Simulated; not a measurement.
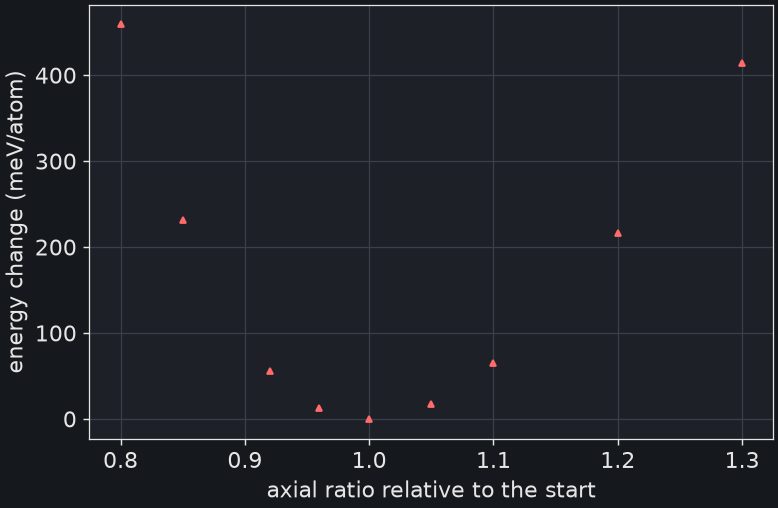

Plotted: energy change against relative axial ratio for AlAs, space group P6_3mc (No. 186).

The given structure:
```
CELL_PARAMETERS angstrom
4.00239 0.00000 0.00000
-2.00120 3.46617 0.00000
0.00000 0.00000 6.57780
ATOMIC_POSITIONS crystal
Al 0.33333 0.66667 0.00068
Al 0.66667 0.33333 0.50068
As 0.33333 0.66667 0.37532
As 0.66667 0.33333 0.87532
```

Calculation: deformation of a crystal at fixed volume, lengths along the axis scaled against those across it, fractional coordinates fixed, by plane-wave density functional theory with PAW datasets, free energies less that of the undisturbed cell, pressure positive in compression; scalar-relativistic. Level: PBE, no spin polarisation.

wave cutoff 420 eV; k mesh 6×6×4; occupations Gaussian; smearing width 0.05 eV; k shift (0, 0, 0) (mesh steps); start as given; path axial; axis direction (0, 0, 1) (Cartesian unit vector).

From this curve and the settings, what does the calculation give for the pressure and gap on the k mesh at the same points?

The pressure goes from 8.501 GPa at relative axial ratio 0.80 to 8.218 GPa at 1.30, not monotonically, with a low of 2.113 GPa at 1.00. The gap on the k mesh is zero at relative axial ratio 1.30 and open elsewhere, at most 1.755 eV at 1.05.

```json
{"axial ratio relative to the start": "0.80", "pressure (GPa)": "8.501", "gap on the k mesh (eV)": "0.103"}
{"axial ratio relative to the start": "0.85", "pressure (GPa)": "5.393", "gap on the k mesh (eV)": "0.484"}
{"axial ratio relative to the start": "0.92", "pressure (GPa)": "2.937", "gap on the k mesh (eV)": "1.085"}
{"axial ratio relative to the start": "0.96", "pressure (GPa)": "2.306", "gap on the k mesh (eV)": "1.471"}
{"axial ratio relative to the start": "1.00", "pressure (GPa)": "2.113", "gap on the k mesh (eV)": "1.752"}
{"axial ratio relative to the start": "1.05", "pressure (GPa)": "2.365", "gap on the k mesh (eV)": "1.755"}
{"axial ratio relative to the start": "1.10", "pressure (GPa)": "3.043", "gap on the k mesh (eV)": "1.331"}
{"axial ratio relative to the start": "1.20", "pressure (GPa)": "5.293", "gap on the k mesh (eV)": "0.349"}
{"axial ratio relative to the start": "1.30", "pressure (GPa)": "8.218", "gap on the k mesh (eV)": "0.000"}
```

Note: coarse k mesh; gap closes along the scan on a mesh chosen for the insulator; reference crystal is not relaxed; the atomic fractions, and in a volume scan the shape, are frozen while scaling, which makes layered, chain and framework solids too stiff.

Run times: 9 of the runs behind this (PBE single point; inputs of 4 atoms) needed 4.2 to 7 s of wall time each (median 5.4 s), on one thread of Intel Xeon at 2.5 GHz (Skylake/Cascade Lake). Launch command: `dft run input.yaml --threads 1 --pin off --max-ram 2560MiB --backend cpu --events-out ev --progress --plain --runs-dir out`. The hosts were shared, and the program was a development build.
